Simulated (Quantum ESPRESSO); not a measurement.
**Energy of Na3P along an even scaling of the cell**

System: Na3P (8 atoms in the cell).
Method: Kohn-Sham DFT of a periodic cell, LDA, GBRV 1.5 LDA, no spin polarisation (Quantum ESPRESSO 7.5).

The 7 runs differ only in the geometry, by an even scaling of the cell at fixed fractional positions. The structure derives from an entry of the Crystallography Open Database.

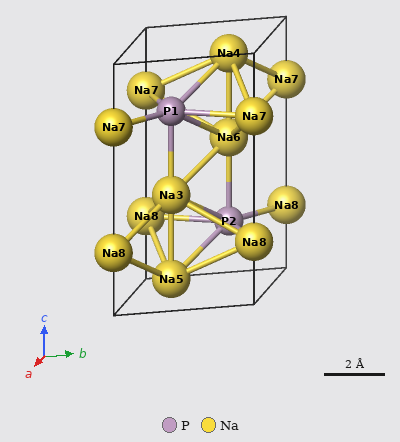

Figure 1. The structure of run 4 (ball-and-stick view of the cell of the calculation, seen slightly off an axis; atoms are numbered from 1 in the order of the input). An atom can appear more than once, as a periodic image.

## Input of run 4
```
&CONTROL
  calculation = 'scf'
  prefix = 'pwscf'
  outdir = './tmp'
  pseudo_dir = './pseudo'
  tstress = .true.
  disk_io = 'nowf'
/
&SYSTEM
  ibrav = 0
  nat = 8
  ntyp = 2
  ecutwfc = 45
  ecutrho = 360
  nbnd = 43
  occupations = 'smearing'
  smearing = 'fd'
  degauss = 0.00367493
/
&ELECTRONS
  conv_thr = 1.6d-09
  electron_maxstep = 120
  mixing_beta = 0.5
/
ATOMIC_SPECIES
P     30.9738 p_lda_v1.5.uspp.F.UPF
Na    22.9898 na_lda_v1.5.uspp.F.UPF
CELL_PARAMETERS angstrom
   4.9800000000    0.0000000000    0.0000000000
  -2.4900000000    4.3128065108    0.0000000000
   0.0000000000    0.0000000000    8.7970000000
ATOMIC_POSITIONS crystal
P      0.6666666667    0.3333333333    0.7500000000
P      0.3333333333    0.6666666667    0.2500000000
Na     0.6666666667    0.3333333333    0.4170000000
Na     0.3333333333    0.6666666667    0.9170000000
Na     0.6666666667    0.3333333333    0.0830000000
Na     0.3333333333    0.6666666667    0.5830000000
Na     0.0000000000    0.0000000000    0.7500000000
Na     0.0000000000    0.0000000000    0.2500000000
K_POINTS automatic
6 6 3 0 0 0
```

Command:
```bash
OMP_NUM_THREADS=1 mpirun -n 2 pw.x -nk 2 -in pw.in > pw.out
```

Run 6 differs from it as follows:
```diff
-   4.9800000000    0.0000000000    0.0000000000
-  -2.4900000000    4.3128065108    0.0000000000
-   0.0000000000    0.0000000000    8.7970000000
+   5.0455338310    0.0000000000    0.0000000000
+  -2.5227669155    4.3695604733    0.0000000000
+   0.0000000000    0.0000000000    8.9127632754
```

## Results, with one run withheld

| run | volume per atom (Å³) | free energy per atom, from the lowest run given (meV) | pressure (GPa) | gap on the mesh (eV) |
| --- | --- | --- | --- | --- |
| 1 | 22.200 | 0.00 | −0.54 | 0.50 |
| 2 | 22.673 | 2.27 | −1.09 | 0.44 |
| 3 | 23.145 | 6.07 | −1.58 | 0.39 |
| 4 | 23.617 | 11.24 | −2.02 | 0.33 |
| 5 | 24.090 | 17.62 | −2.41 | 0.28 |
| 6 | 24.562 | ? | ? | ? |
| 7 | 25.035 | 33.59 | −3.07 | 0.19 |

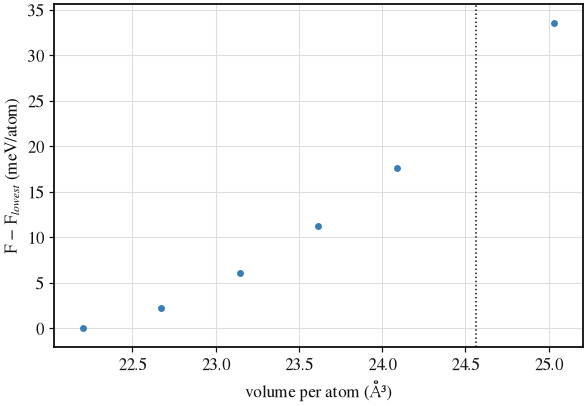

Figure 2. Free energy per atom of the runs given; the dotted line marks run 6.

Fit the runs given and predict run 6.

A cubic polynomial in V^(−2/3) (the Birch–Murnaghan form), fitted to the 6 runs given, misses them by at most 0.01 meV per atom. With x = V^(−2/3) − 0.12213 Å⁻², it reads F = 9.0287 − 3230 x + 2.7014e+05 x² + 1.0436e+05 x³ (meV per atom). At run 6 it gives 25.11 meV per atom, and the run itself gives 25.12. The slope of the fit gives a pressure −dF/dV of −2.71 GPa there, and the run prints −2.76 GPa. The fit has no minimum inside this range. The gap on the mesh goes, without turning, from 0.50 eV in run 1 to 0.19 eV in run 7; run 6 has 0.24 eV. These are gaps of this functional on this mesh, which can miss the band edges; they aren't the measured gap.

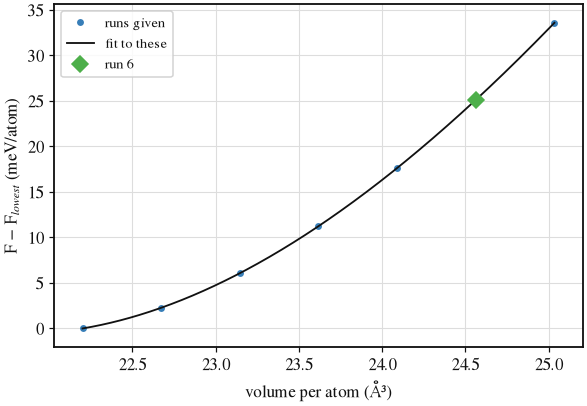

Figure 3. The fit and the withheld run.

## Some lines of the output (run 6)
```
[...]
     number of k points=    14  Fermi-Dirac smearing, width (Ry)=  0.0037
     total energy              =    -601.93042281 Ry
     total energy              =    -602.08617953 Ry
     total energy              =    -602.10825814 Ry
     total energy              =    -602.10864822 Ry
     total energy              =    -602.10869117 Ry
     total energy              =    -602.10869895 Ry
     total energy              =    -602.10869919 Ry
     total energy              =    -602.10869923 Ry
     the Fermi energy is     2.7006 ev
!    total energy              =    -602.10869923 Ry
     The total energy is F=E-TS. E is the sum of the following terms:
     Computing stress (Cartesian axis) and pressure
          total   stress  (Ry/bohr**3)                   (kbar)     P=      -27.62
```

Time and hardware: 7 timed runs behind this (LDA single point; inputs of 8 atoms) needed 39 to 51 s of wall time each (median 48 s), on 2 MPI ranks of Intel Xeon Platinum 8488C (Sapphire Rapids). The hosts were shared with other jobs, which can slow a run.
